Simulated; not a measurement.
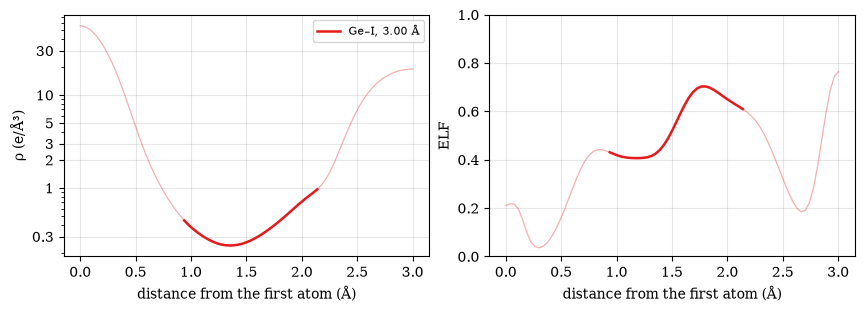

Figure 1: GeI2 (slab). Valence electron density and ELF along straight lines between neighbouring atoms. Thin, pale parts lie inside the atomic spheres.

All numbers below come from DFT PBE+D3(BJ), scalar-relativistic, plane waves, PAW.

In a PAW calculation such maps are meaningful between the atoms, not at the nuclei.

> What can be read from the curves?

Ge–I (3.00 Å): the density is about 0.26 e/Å³ at the midpoint; the ELF is about 0.50 at the midpoint and 0.40 at its lowest between the atoms.

Time and hardware: a run of the PBE+D3(BJ) relaxation behind this took 5.8 min of wall time on one thread of Arm Neoverse N1. Shared host; development build.
